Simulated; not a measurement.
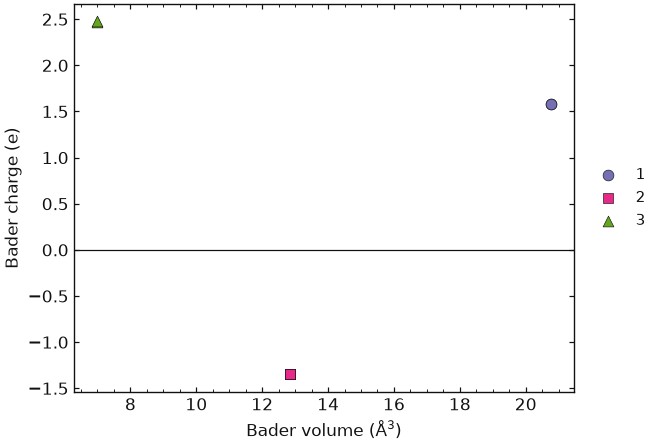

Bader charges of the atoms (positive: electrons lost), against the volumes of their basins.

The material is BaTiO$_{3}$, space group R3m, 10 atoms in the cell; a = 5.73 Å, b = 5.71 Å, c = 4.05 Å, α = 90.00°, β = 89.77°, γ = 90.00°.

Computed with an electronic-structure code: DFT with r2SCAN, PAW plane waves, Ueff = 5.62 eV on Ti d, no spin polarisation, 5×5×6 k mesh, 500 eV cutoff.

> Which number is which element?

1 is Ba; 2 is O; 3 is Ti. The Bader charges are Ti +2.47 e, Ba +1.58 e and O −1.35 e.

The atoms aren't at rest in this cell (largest force 0.5 eV/Å), so the relaxed material can differ.

The run behind this (10 atoms in its input) took 5.4 min of wall time on one thread (processor not recorded). The program was a development build.
